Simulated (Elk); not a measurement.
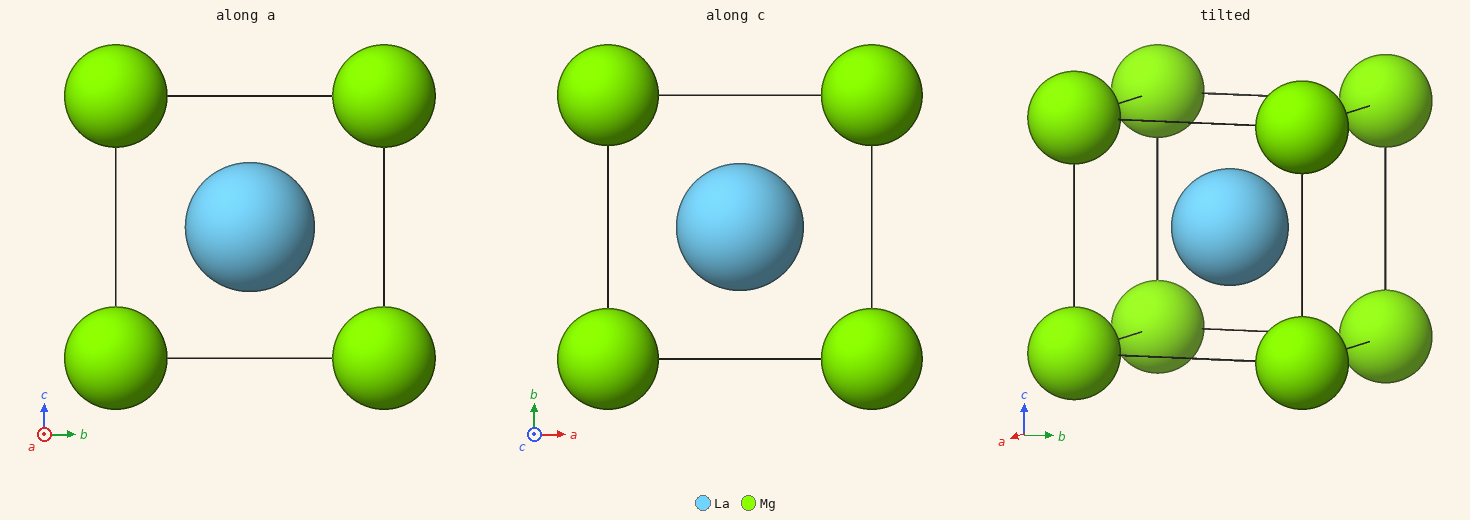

Spheres-only drawing of the structure, looking along the a axis, along the c axis and slightly off an axis. The unit cell is outlined; an atom on or near a face, edge or corner is repeated at each equivalent position. Cell: a = 3.995 Å, b = 3.995 Å, c = 3.906 Å, α = 90.00°, β = 90.00°, γ = 90.00°.

Characterise what is shown.

The solid is LaMg. Strictly the space group is P4/mmm (No. 123, within 0.01 Å). It is a distorted form of a primitive cubic structure, space group Pm-3m (No. 221) within 0.25 Å: caesium chloride (CsCl, B2) type. Counting shared atoms by their share gives 1 La, 1 Mg, or 2 atoms.

The initial geometry was a structure as deposited in the Crystallography Open Database. The cell was then strained or its atoms displaced on purpose. An electronic-structure calculation with Elk was run on it.

Time and hardware: the Elk run behind this (2 atoms in its input) needed 31 s of wall time on one thread (processor not recorded).
